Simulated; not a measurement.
HfTe2 (3 atoms in the cell), run with an electronic-structure code.

```
crystal:
  lattice:
    - [3.9905218978, -2.9e-09, 0.0]
    - [-1.9952609464, 3.4558933393, 0.0]
    - [0.0, 0.0, 7.8588036482]
  atoms:
    - { symbol: Hf, position: [0.0, 0.0, 0.0] }
    - { symbol: Te, position: [0.3333333333, 0.6666666667, 0.2246470317] }
    - { symbol: Te, position: [0.6666666667, 0.3333333333, 0.7753529683] }
basis:
  ecutwfc: 420
kpoints:
  mp_grid: { grid: [1, 1, 1] }
hamiltonian:
  xc: pbe
scf:
  occupations: { method: gaussian, width: 0.1 }
  max_iter: 75
output:
  forces: true
  eigenvalues: true
  stress: true
```

Command:
```bash
dft run input.yaml --threads 1 --pin off --max-ram 2560MiB --backend cpu --events-out ev --progress --plain --runs-dir out
```

Q: Will this run converge, and how?

A: It converged, after 13 iterations. The residual comes down, with one marked jump up, by a factor of about 6, at step 4. The input holds a fault (one k-point for a small cell). The SCF closed all the same, which doesn't make the results meaningful for the real system.

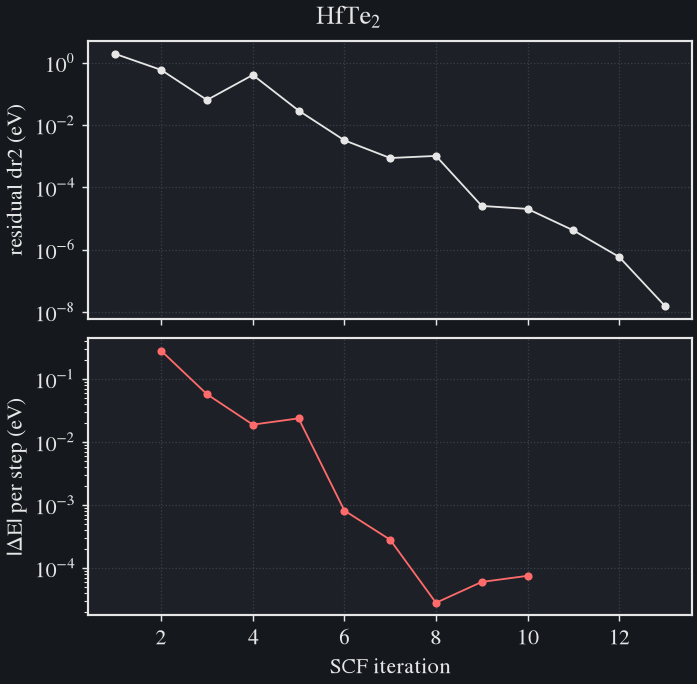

SCF iterations of a calculation: density residual dr2, step-to-step change of the Harris–Foulkes energy. Energy differences below 3 × 10⁻⁶ eV aren't drawn. The starting density is a sum of atomic densities corrected by a trained network.

The run behind this (3 atoms in its input) needed 0.63 s of wall time on one thread of AMD EPYC 9R45 (Zen 5), with a peak memory of 0.34 GiB. The host was shared with other jobs. The program was a development build.
